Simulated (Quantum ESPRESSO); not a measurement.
# B2Ru (Pmmn) in Quantum ESPRESSO: band structure with r2SCAN

Aim: the band structure of B2Ru with r2SCAN.

All numbers are computed with Quantum ESPRESSO 7.5; they aren't measurements. Logs are shortened: lines on timing, memory, paths and dates and some standing lists are left out, and cuts for length are marked.

## (1) Starting point

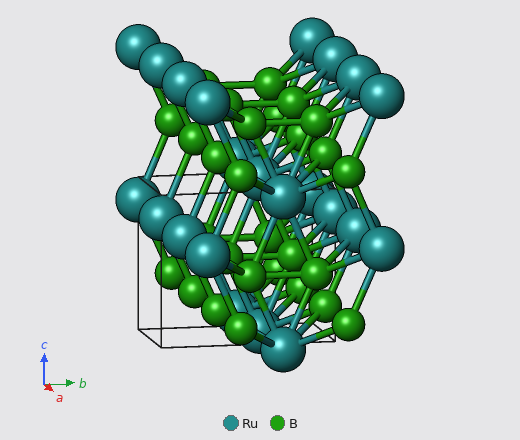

The structure, seen slightly off an axis (ruthenium teal, boron green).

## (2) Band structure, r2SCAN

pw.in reads:

```
&CONTROL
  calculation = 'scf'
  prefix = 'pwscf'
  outdir = './tmp'
  pseudo_dir = './pseudo'
  tprnfor = .true.
  tstress = .true.
  disk_io = 'low'
/
&SYSTEM
  ibrav = 0
  celldm(1) = 8
  nat = 6
  ntyp = 2
  ecutwfc = 70
  nbnd = 31
  input_dft = 'r2scan'
  occupations = 'smearing'
  smearing = 'fd'
  degauss = 0.00367493
  nosym = .true.
/
&ELECTRONS
  conv_thr = 1d-08
  electron_maxstep = 120
  mixing_beta = 0.5
/
ATOMIC_SPECIES
Ru   101.0700 Ru_ONCV_PBE-1.2.upf
B     10.8100 B_ONCV_PBE-1.2.upf
CELL_PARAMETERS alat
  0.6767581683816   0.0000000000000   0.0000000000000
  0.0000000000000   1.0972222311108   0.0000000000000
  0.0000000000000   0.0000000000000   0.9554927717639
ATOMIC_POSITIONS crystal
Ru     0.5000000000    0.5000000000    0.1508000000
Ru     0.0000000000    0.0000000000    0.8492000000
B      0.5000000000    0.6910000000    0.6390000000
B      0.5000000000    0.3090000000    0.6390000000
B      0.0000000000    0.1910000000    0.3610000000
B      0.0000000000    0.8090000000    0.3610000000
K_POINTS automatic
9 6 7 0 0 0
```

bands.in reads:

```
&CONTROL
  calculation = 'bands'
  prefix = 'pwscf'
  outdir = './tmp'
  pseudo_dir = './pseudo'
  disk_io = 'low'
  verbosity = 'high'
/
&SYSTEM
  ibrav = 0
  celldm(1) = 8
  nat = 6
  ntyp = 2
  ecutwfc = 70
  nbnd = 31
  input_dft = 'r2scan'
  occupations = 'smearing'
  smearing = 'fd'
  degauss = 0.00367493
  nosym = .true.
/
&ELECTRONS
  conv_thr = 1d-08
  electron_maxstep = 120
  mixing_beta = 0.5
  diago_full_acc = .true.
  startingwfc = 'random'
/
ATOMIC_SPECIES
Ru   101.0700 Ru_ONCV_PBE-1.2.upf
B     10.8100 B_ONCV_PBE-1.2.upf
CELL_PARAMETERS alat
  0.6767581683816   0.0000000000000   0.0000000000000
  0.0000000000000   1.0972222311108   0.0000000000000
  0.0000000000000   0.0000000000000   0.9554927717639
ATOMIC_POSITIONS crystal
Ru     0.5000000000    0.5000000000    0.1508000000
Ru     0.0000000000    0.0000000000    0.8492000000
B      0.5000000000    0.6910000000    0.6390000000
B      0.5000000000    0.3090000000    0.6390000000
B      0.0000000000    0.1910000000    0.3610000000
B      0.0000000000    0.8090000000    0.3610000000
K_POINTS crystal
60
 0.0000000000  0.0000000000  0.0000000000 1
-0.1000000000  0.0000000000  0.0000000000 1
-0.2000000000  0.0000000000  0.0000000000 1
-0.3000000000  0.0000000000  0.0000000000 1
-0.4000000000  0.0000000000  0.0000000000 1
-0.5000000000  0.0000000000  0.0000000000 1
-0.5000000000  0.0000000000 -0.1250000000 1
-0.5000000000  0.0000000000 -0.2500000000 1
-0.5000000000  0.0000000000 -0.3750000000 1
-0.5000000000  0.0000000000 -0.5000000000 1
-0.4166666667  0.0000000000 -0.5000000000 1
-0.3333333333  0.0000000000 -0.5000000000 1
-0.2500000000  0.0000000000 -0.5000000000 1
-0.1666666667  0.0000000000 -0.5000000000 1
-0.0833333333  0.0000000000 -0.5000000000 1
 0.0000000000  0.0000000000 -0.5000000000 1
 0.0000000000  0.0000000000 -0.3750000000 1
 0.0000000000  0.0000000000 -0.2500000000 1
 0.0000000000  0.0000000000 -0.1250000000 1
 0.0000000000  0.0000000000  0.0000000000 1
 0.0000000000 -0.1666666667  0.0000000000 1
 0.0000000000 -0.3333333333  0.0000000000 1
 0.0000000000 -0.5000000000  0.0000000000 1
-0.0833333333 -0.5000000000  0.0000000000 1
-0.1666666667 -0.5000000000  0.0000000000 1
-0.2500000000 -0.5000000000  0.0000000000 1
-0.3333333333 -0.5000000000  0.0000000000 1
-0.4166666667 -0.5000000000  0.0000000000 1
-0.5000000000 -0.5000000000  0.0000000000 1
-0.5000000000 -0.5000000000 -0.1250000000 1
-0.5000000000 -0.5000000000 -0.2500000000 1
-0.5000000000 -0.5000000000 -0.3750000000 1
-0.5000000000 -0.5000000000 -0.5000000000 1
-0.4285714286 -0.5000000000 -0.5000000000 1
-0.3571428571 -0.5000000000 -0.5000000000 1
-0.2857142857 -0.5000000000 -0.5000000000 1
-0.2142857143 -0.5000000000 -0.5000000000 1
-0.1428571429 -0.5000000000 -0.5000000000 1
-0.0714285714 -0.5000000000 -0.5000000000 1
 0.0000000000 -0.5000000000 -0.5000000000 1
 0.0000000000 -0.5000000000 -0.4000000000 1
 0.0000000000 -0.5000000000 -0.3000000000 1
 0.0000000000 -0.5000000000 -0.2000000000 1
 0.0000000000 -0.5000000000 -0.1000000000 1
 0.0000000000 -0.5000000000  0.0000000000 1
 0.0000000000  0.0000000000 -0.5000000000 1
 0.0000000000 -0.1250000000 -0.5000000000 1
 0.0000000000 -0.2500000000 -0.5000000000 1
 0.0000000000 -0.3750000000 -0.5000000000 1
 0.0000000000 -0.5000000000 -0.5000000000 1
-0.5000000000 -0.5000000000  0.0000000000 1
-0.5000000000 -0.3750000000  0.0000000000 1
-0.5000000000 -0.2500000000  0.0000000000 1
-0.5000000000 -0.1250000000  0.0000000000 1
-0.5000000000  0.0000000000  0.0000000000 1
-0.5000000000  0.0000000000 -0.5000000000 1
-0.5000000000 -0.1250000000 -0.5000000000 1
-0.5000000000 -0.2500000000 -0.5000000000 1
-0.5000000000 -0.3750000000 -0.5000000000 1
-0.5000000000 -0.5000000000 -0.5000000000 1
```

Potentials or basis: SG15 PBE 1.2.

Run with:

```bash
OMP_NUM_THREADS=1 mpirun -n 2 pw.x -nk 2 -in pw.in > pw.out
OMP_NUM_THREADS=1 mpirun -n 2 pw.x -nk 2 -in bands.in > bands.out
```

pw.out:

```text
This program is part of the open-source Quantum ESPRESSO suite
     for quantum simulation of materials; please cite
         "P. Giannozzi et al., J. Phys.:Condens. Matter 21 395502 (2009);
         "P. Giannozzi et al., J. Phys.:Condens. Matter 29 465901 (2017);
         "P. Giannozzi et al., J. Chem. Phys. 152 154105 (2020);
     in publications or presentations arising from this work. More details at

     IMPORTANT: XC functional enforced from input :
     Exchange-correlation= R2SCAN
                           (   0   0   0   0   0 497 498)
     Any further DFT definition will be discarded
     Please, verify this is what you really want

     K-points division:     npool     =       2
     Subspace diagonalization in iterative solution of the eigenvalue problem:
     a serial algorithm will be used

     G-vector sticks info
     --------------------
     sticks:   dense  smooth     PW     G-vecs:    dense   smooth      PW
     Sum        1063    1063    307                28731    28731    4601

     Using Slab Decomposition

     bravais-lattice index     =            0
     lattice parameter (alat)  =       8.0000  a.u.
     unit-cell volume          =     363.2666 (a.u.)^3
     number of atoms/cell      =            6
     number of atomic types    =            2
     number of electrons       =        44.00
     number of Kohn-Sham states=           31
     kinetic-energy cutoff     =      70.0000  Ry
     charge density cutoff     =     280.0000  Ry
     scf convergence threshold =      1.0E-08
     mixing beta               =       0.5000
     number of iterations used =            8  plain     mixing
     Exchange-correlation= R2SCAN
                           (   0   0   0   0   0 497 498)

     celldm(1)=   8.000000  celldm(2)=   0.000000  celldm(3)=   0.000000
     celldm(4)=   0.000000  celldm(5)=   0.000000  celldm(6)=   0.000000

     crystal axes: (cart. coord. in units of alat)
               a(1) = (   0.676758   0.000000   0.000000 )
               a(2) = (   0.000000   1.097222   0.000000 )
               a(3) = (   0.000000   0.000000   0.955493 )

     reciprocal axes: (cart. coord. in units 2 pi/alat)
               b(1) = (  1.477633  0.000000  0.000000 )
               b(2) = (  0.000000  0.911392  0.000000 )
               b(3) = (  0.000000  0.000000  1.046580 )

     PseudoPot. # 1 for Ru read from file:
     Ru_ONCV_PBE-1.2.upf
     Pseudo is Norm-conserving, Zval = 16.0
     Generated using ONCVPSP code by D. R. Hamann
     Using radial grid of  602 points,  6 beta functions with:
                l(1) =   0
                l(2) =   0
                l(3) =   1
                l(4) =   1
                l(5) =   2
                l(6) =   2

     PseudoPot. # 2 for B  read from file:
     B_ONCV_PBE-1.2.upf
     Pseudo is Norm-conserving, Zval =  3.0
     Generated using ONCVPSP code by D. R. Hamann
     Using radial grid of  602 points,  4 beta functions with:
                l(1) =   0
                l(2) =   0
                l(3) =   1
                l(4) =   1

     atomic species   valence    mass     pseudopotential
     Ru               16.00   101.07000     Ru( 1.00)
     B                 3.00    10.81000     B ( 1.00)

     No symmetry found

   Cartesian axes

     site n.     atom                  positions (alat units)
         1        Ru     tau(   1) = (   0.3383791   0.5486111   0.1440883  )
         2        Ru     tau(   2) = (   0.0000000   0.0000000   0.8114045  )
         3        B      tau(   3) = (   0.3383791   0.7581806   0.6105599  )
         4        B      tau(   4) = (   0.3383791   0.3390417   0.6105599  )
         5        B      tau(   5) = (   0.0000000   0.2095694   0.3449329  )
         6        B      tau(   6) = (   0.0000000   0.8876528   0.3449329  )

     number of k points=   190  Fermi-Dirac smearing, width (Ry)=  0.0037

     Number of k-points >= 100: set verbosity='high' to print them.

     Dense  grid:    28731 G-vectors     FFT dimensions: (  30,  48,  45)

     WARNING: libxc functional with ID  497 depends
      on external parameters: check the user_guide of
      QE if you need to modify them or to check their
      default values.

     WARNING: libxc functional with ID  498 depends
      on external parameters: check the user_guide of
      QE if you need to modify them or to check their
      default values.

     Initial potential from superposition of free atoms

     starting charge      43.8093, renormalised to      44.0000
     Starting wfcs are random

     Self-consistent Calculation

     iteration #  1     ecut=    70.00 Ry     beta= 0.50
     Davidson diagonalization with overlap
     ethr =  1.00E-02,  avg # of iterations =  9.4

     total energy              =    -399.80372498 Ry
     estimated scf accuracy    <      19.65353705 Ry

     iteration #  2     ecut=    70.00 Ry     beta= 0.50
     Davidson diagonalization with overlap
     ethr =  1.00E-02,  avg # of iterations =  1.0

     total energy              =    -399.73045014 Ry
     estimated scf accuracy    <       3.95762348 Ry

     iteration #  3     ecut=    70.00 Ry     beta= 0.50
     Davidson diagonalization with overlap
     ethr =  8.99E-03,  avg # of iterations =  1.1

     total energy              =    -399.81727379 Ry
     estimated scf accuracy    <       4.60271822 Ry

     iteration #  4     ecut=    70.00 Ry     beta= 0.50
     Davidson diagonalization with overlap
     ethr =  8.99E-03,  avg # of iterations =  1.0

     total energy              =    -400.03846883 Ry
     estimated scf accuracy    <       0.01014018 Ry

     iteration #  5     ecut=    70.00 Ry     beta= 0.50
     Davidson diagonalization with overlap
     c_bands:  1 eigenvalues not converged
     ethr =  2.30E-05,  avg # of iterations =  6.5

     total energy              =    -400.04341392 Ry
     estimated scf accuracy    <       0.00385197 Ry

     iteration #  6     ecut=    70.00 Ry     beta= 0.50
     Davidson diagonalization with overlap
     ethr =  8.75E-06,  avg # of iterations =  1.4

     total energy              =    -400.04339673 Ry
     estimated scf accuracy    <       0.00224540 Ry

     iteration #  7     ecut=    70.00 Ry     beta= 0.50
     Davidson diagonalization with overlap
     ethr =  5.10E-06,  avg # of iterations =  1.3

     total energy              =    -400.04335320 Ry
     estimated scf accuracy    <       0.00139322 Ry

     iteration #  8     ecut=    70.00 Ry     beta= 0.50
     Davidson diagonalization with overlap
     ethr =  3.17E-06,  avg # of iterations =  1.3

     total energy              =    -400.04339480 Ry
     estimated scf accuracy    <       0.00002315 Ry

     iteration #  9     ecut=    70.00 Ry     beta= 0.50
     Davidson diagonalization with overlap
     ethr =  5.26E-08,  avg # of iterations =  2.0

     total energy              =    -400.04339629 Ry
     estimated scf accuracy    <       0.00000156 Ry

     iteration # 10     ecut=    70.00 Ry     beta= 0.50
     Davidson diagonalization with overlap
     ethr =  3.54E-09,  avg # of iterations =  2.2

     total energy              =    -400.04339655 Ry
     estimated scf accuracy    <       0.00000023 Ry

     iteration # 11     ecut=    70.00 Ry     beta= 0.50
     Davidson diagonalization with overlap
     ethr =  5.25E-10,  avg # of iterations =  2.1

     total energy              =    -400.04339657 Ry
     estimated scf accuracy    <       0.00000004 Ry

     iteration # 12     ecut=    70.00 Ry     beta= 0.50
     Davidson diagonalization with overlap
     ethr =  8.28E-11,  avg # of iterations =  2.1

     total energy              =    -400.04339657 Ry
     estimated scf accuracy    <       0.00000002 Ry

     iteration # 13     ecut=    70.00 Ry     beta= 0.50
     Davidson diagonalization with overlap
     ethr =  4.16E-11,  avg # of iterations =  1.0

     End of self-consistent calculation

     Number of k-points >= 100: set verbosity='high' to print the bands.

     the Fermi energy is    17.8518 ev

!    total energy              =    -400.04339657 Ry
     estimated scf accuracy    <          1.9E-09 Ry
     smearing contrib. (-TS)   =      -0.00081635 Ry
     internal energy E=F+TS    =    -400.04258022 Ry

     The total energy is F=E-TS. E is the sum of the following terms:
     one-electron contribution =    -112.21511601 Ry
     hartree contribution      =      81.07484666 Ry
     xc contribution           =     -48.47153283 Ry
     ewald contribution        =    -320.43077804 Ry

     convergence has been achieved in  13 iterations

     Forces acting on atoms (cartesian axes, Ry/au):

     atom    1 type  1   force =     0.00000002    0.00000025    0.02073931
     atom    2 type  1   force =    -0.00000007    0.00000038   -0.02073743
     atom    3 type  2   force =     0.00000000    0.01676823   -0.00434001
     atom    4 type  2   force =    -0.00000006   -0.01676832   -0.00433984
     atom    5 type  2   force =     0.00000000    0.01676795    0.00433892
     atom    6 type  2   force =     0.00000011   -0.01676849    0.00433905

     Total force =     0.045389     Total SCF correction =     0.000066

     Computing stress (Cartesian axis) and pressure

          total   stress  (Ry/bohr**3)                   (kbar)     P=      -25.85
  -0.00023006   0.00000000   0.00000000          -33.84        0.00        0.00
   0.00000000  -0.00006846  -0.00000000            0.00      -10.07       -0.00
   0.00000000  -0.00000000  -0.00022869            0.00       -0.00      -33.64

=------------------------------------------------------------------------------=
   JOB DONE.
=------------------------------------------------------------------------------=
```

Wall time 12 min (2 MPI ranks of Arm Neoverse V1, shared host); peak memory 0.5 GiB.

Results:

```yaml
Free_energy: -5442.8677 eV
Pressure: -2.6 GPa
Largest_force: 0.533 eV/Å
Band_gap_on_the_k_mesh: none (metal or under the smearing width)
```

Forces in eV/Å, atoms in the order of the input:
```
Ru   0.000  0.000  0.533
Ru   0.000  0.000 -0.533
B    0.000  0.431 -0.112
B    0.000 -0.431 -0.112
B    0.000  0.431  0.112
B    0.000 -0.431  0.112
```

Levels at the corners of the path, in eV from the Fermi level:
```tsv
point	band 18	band 19	band 20	band 21	band 22	band 23	band 24	band 25	band 26	band 27
Γ	-3.31	-3.21	-2.37	-1.91	-1.17	0.00	1.83	4.06	4.43	4.73
X	-5.11	-2.43	-2.43	0.57	0.57	1.78	1.78	1.80	1.80	6.78
S	-4.50	-3.18	-3.18	-0.21	-0.21	-0.13	-0.13	1.16	1.16	6.40
Y	-3.08	-2.74	-2.43	-2.05	-2.01	-0.79	0.88	3.05	4.53	4.84
Γ	-3.31	-3.21	-2.37	-1.91	-1.17	0.00	1.83	4.06	4.43	4.73
Z	-3.49	-3.14	-3.14	-2.34	-2.34	2.33	2.33	2.74	2.74	4.95
U	-3.94	-3.90	-3.90	-0.36	-0.36	1.51	1.51	3.61	3.61	5.34
R	-3.72	-3.33	-3.33	-2.56	-2.56	0.99	0.99	1.15	1.15	6.05
T	-4.29	-2.88	-2.88	-1.43	-1.43	0.34	0.34	3.02	3.02	5.97
Z	-3.49	-3.14	-3.14	-2.34	-2.34	2.33	2.33	2.74	2.74	4.95
Y	-3.08	-2.74	-2.43	-2.05	-2.01	-0.79	0.88	3.05	4.53	4.84
T	-4.29	-2.88	-2.88	-1.43	-1.43	0.34	0.34	3.02	3.02	5.97
U	-3.94	-3.90	-3.90	-0.36	-0.36	1.51	1.51	3.61	3.61	5.34
X	-5.11	-2.43	-2.43	0.57	0.57	1.78	1.78	1.80	1.80	6.78
S	-4.50	-3.18	-3.18	-0.21	-0.21	-0.13	-0.13	1.16	1.16	6.40
R	-3.72	-3.33	-3.33	-2.56	-2.56	0.99	0.99	1.15	1.15	6.05
```

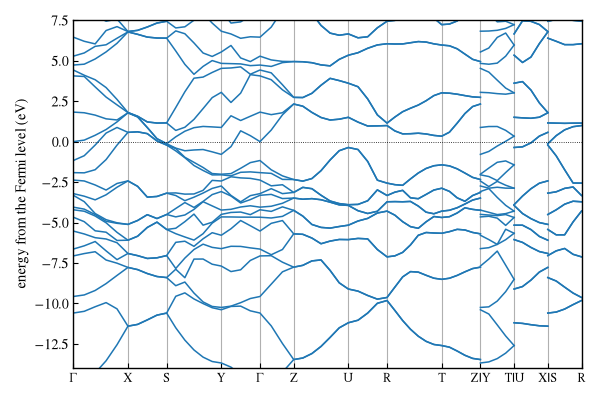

Bands along the path. Deeper bands lie below the picture.

Caveat: the potentials were made for another functional, which shifts forces and pressure.
